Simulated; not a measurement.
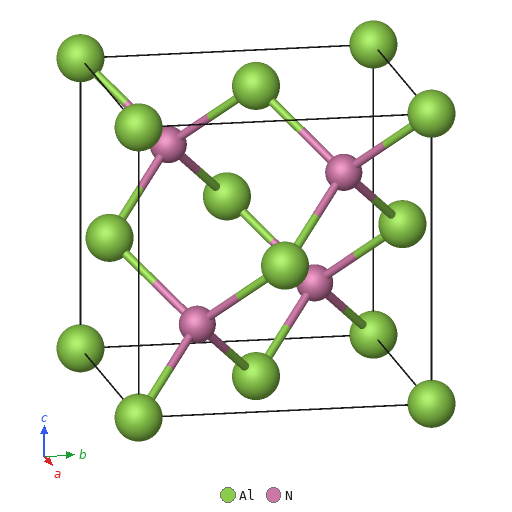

System: AlN, space group F-43m (No. 216). The picture shows the cell.

The given structure:
```xyz
8
Lattice="4.4032 0.0000 0.0000 0.0000 -4.4032 0.0000 0.0000 0.0000 -4.4032" Properties=species:S:1:pos:R:3 pbc="T T T"
Al    0.0000    0.0000    0.0000
Al    2.2016   -2.2016    0.0000
Al    2.2016    0.0000   -2.2016
Al    0.0000   -2.2016   -2.2016
N     3.3024   -3.3024   -3.3024
N     1.1008   -1.1008   -3.3024
N     1.1008   -3.3024   -1.1008
N     3.3024   -1.1008   -1.1008
```

How it was computed, with an electronic-structure code: one atom of a crystal moved along a line, all else fixed, by plane-wave density functional theory with PAW datasets, free energies less that of the undisturbed cell; scalar-relativistic. Level: PBE, no spin polarisation.

- wave cutoff: 420 eV
- k mesh: 6×6×6
- occupations: Gaussian
- smearing width: 0.05 eV
- k shift: (0, 0, 0) (mesh steps)
- start: relaxed
- moved atom: 5
- direction: (0, 0, 1) (Cartesian unit vector)

The points at displacement −0.3, 0.15 and 0.45 follow from computed ones by symmetry.

Predict the energy change and force along the direction (sum over moved atoms) against displacement. The displacement takes the values −0.450, −0.300, −0.150, 0.000, 0.075, 0.150, 0.225, 0.300, 0.375, 0.450 Å.

The energy rises on both sides of the starting structure, which is therefore the lowest of these points. The energy change is 1.78 eV/cell at displacement −0.450 Å and 1.78 eV/cell at 0.450 Å; the lowest computed point is at displacement 0.000 Å (0.00 eV/cell). The force along the direction (sum over moved atoms) falls from 7.4 eV/Å at displacement −0.450 Å to −7.4 eV/Å at 0.450 Å, and changes sign near 0.00 Å. The harmonic force constant k (E = k x²/2 near the start) is 18.7 eV/Å².

```
displacement (Å)  energy change (eV/cell)  force along the direction (sum over moved atoms) (eV/Å)
          -0.450                     1.78                                                      7.4
          -0.300                     0.82                                                      5.3
          -0.150                     0.21                                                      2.8
           0.000                     0.00                                                      0.0
           0.075                     0.05                                                     -1.4
           0.150                     0.21                                                     -2.8
           0.225                     0.47                                                     -4.1
           0.300                     0.82                                                     -5.3
           0.375                     1.26                                                     -6.4
           0.450                     1.78                                                     -7.4
```

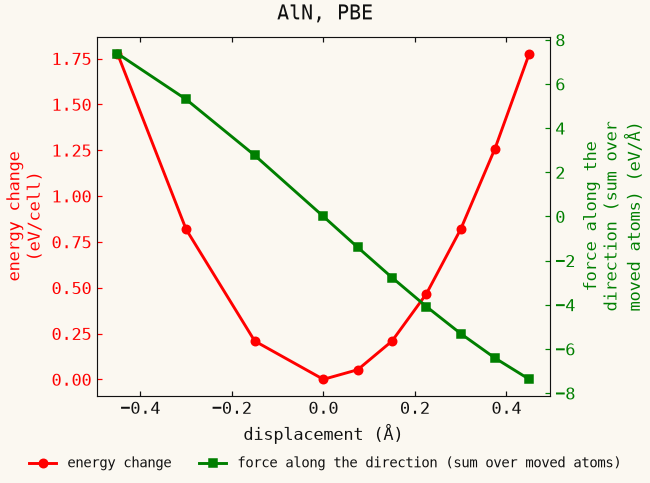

Timing: 7 of the runs behind this (PBE single point; inputs of 8 atoms) took 3.3 to 8.6 s of wall time each (median 8.2 s), on one thread of AMD EPYC 7R43 (Zen 3). Launch command: `dft run input.yaml --threads 1 --pin off --max-ram 2560MiB --backend cpu --events-out ev --progress --plain --runs-dir out`. The hosts were shared, and the program was a development build.
